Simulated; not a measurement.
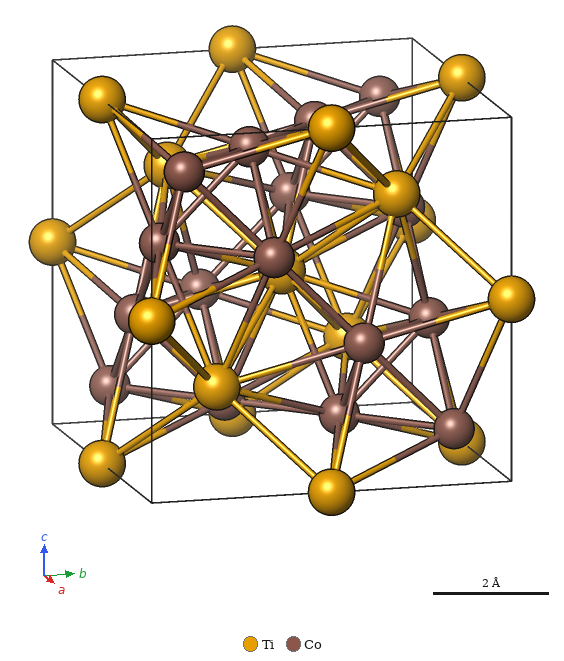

Phonons of solid TiCo$_{2}$, at the zone centre. Style: ball-and-stick. Shown: the conventional cell (4 times the calculation's cell), slightly off an axis. Lengths and directions refer to the drawn axes.

The calculation used DFT LDA, scalar-relativistic, plane waves, PAW. (plane-wave cutoff 420 eV; k-point mesh 10 × 10 × 10; occupations fermi dirac; smearing width 0.15 eV; no spin polarisation)

The frequencies depend somewhat on the k-mesh and the smearing.

Question: Which optical modes does it have, at what frequencies, and is it stable there?

Answer: The calculation's cell holds 6 atoms, so there are 15 optical modes, in 6 levels. The optical modes span T₂u + 2T₁u + E_u + T₂g + A₂u. The lowest is so near zero that its sign isn't certain.

| level | symmetry | frequency (cm⁻¹) | activity |
| --- | --- | --- | --- |
| 1 | T₂u | 13i | silent |
| 2 | T₁u | 163 | infrared-active |
| 3 | E_u | 211 | silent |
| 4 | T₂g | 242 | Raman-active |
| 5 | T₁u | 312 | infrared-active |
| 6 | A₂u | 407 | silent |

In this calculation the crystal has no gap, so free carriers would screen its infrared response.

The displacement patterns (one member of each degenerate set):

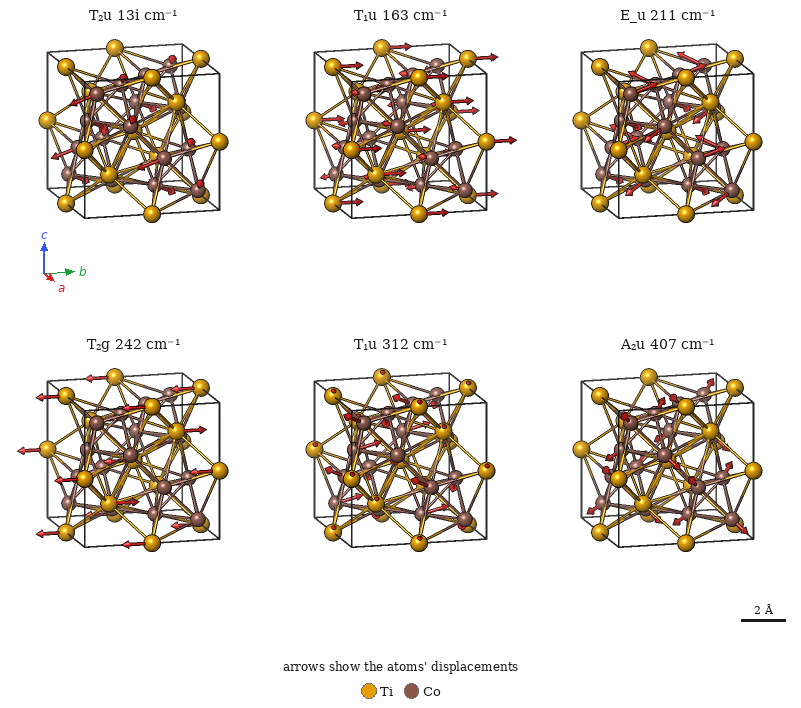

A run of the LDA phonon calculation behind this took 3.2 min (wall time) on 2 threads of virtual AMD Turin (Zen 5), with a peak memory of 3.7 GiB. Command: `dft run input.yaml --threads 2 --pin off --max-ram 6144MiB --backend cpu --events-out ev --progress --plain --runs-dir out`. The host was shared, so the time is rough. The program was a development build.
